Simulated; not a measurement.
A periodic structure is given below.

```
O Hf H
1.0
     7.17473    0.00000    0.00000
     0.00000    6.32742    0.00000
     0.00000    0.00000   23.62329
O Hf H
17 8 1
Direct
  0.25000 0.52675 0.36590
  0.75000 0.52675 0.36590
  0.00000 0.95541 0.37905
  0.50000 0.95541 0.37905
  0.25000 0.18747 0.42844
  0.75000 0.18747 0.42844
  0.00000 0.61613 0.44159
  0.50000 0.61613 0.44159
  0.23634 0.85163 0.49221
  0.74956 0.84006 0.48887
  0.00416 0.27275 0.50038
  0.50304 0.28185 0.49562
  0.25841 0.50922 0.55341
  0.74665 0.49133 0.55366
  0.93742 0.92017 0.56885
  0.50876 0.96125 0.56174
  0.16132 0.12231 0.60882
  0.25000 0.82144 0.40375
  0.75000 0.82144 0.40375
  0.00000 0.32144 0.40375
  0.50000 0.32144 0.40375
  0.26690 0.15057 0.52744
  0.74822 0.14192 0.52412
  0.00281 0.63285 0.52705
  0.50588 0.65906 0.52724
  0.19783 0.00871 0.63410
```

Before looking at a picture, describe the arrangement of atoms.

This is Hf₈HO₁₇. It has 26 atoms to the cell (8 Hf, 1 H, 17 O). Around each Hf lie seven O at 2.01 to 2.50 Å. H bonds to one O at 0.97 Å. Some metal-metal contacts may not be counted. The contacts within bonding distance build Hf8HO17 layers parallel to (001).

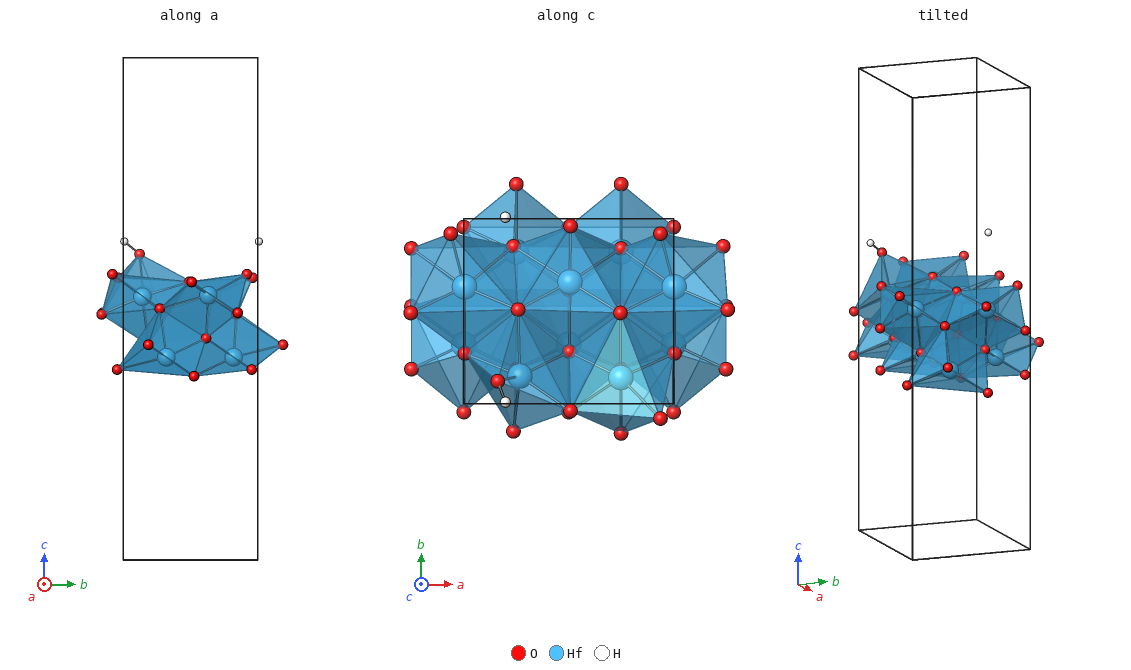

Polyhedral drawing of the structure, looking along the a axis, along the c axis and slightly off an axis. The lines enclose the simulation cell; boundary atoms appear with their images. A few atoms beyond the faces are included.

It goes back to a structure based on an entry of the Materials Project, from which, or from its relaxed cell, a slab was cut and an adsorbate added. The atoms were relaxed in a fixed cell with DFT PBE+D3(BJ), scalar-relativistic, plane waves, PAW, but for twelve held in place.

Some atoms or directions were held in place while the rest relaxed, and force components of up to 1.5 eV/Å remain.

The PBE+D3(BJ) relaxation behind this (26 atoms in its input) took 26 min on 8 threads of Arm Neoverse N1, with a peak memory of 5.4 GiB. Launch command: `dft run input.yaml --threads 8 --pin off --max-ram 20480MiB --backend cpu --events-out ev --progress --plain --runs-dir out`. The host was shared, so the time is rough. The program was a development build.
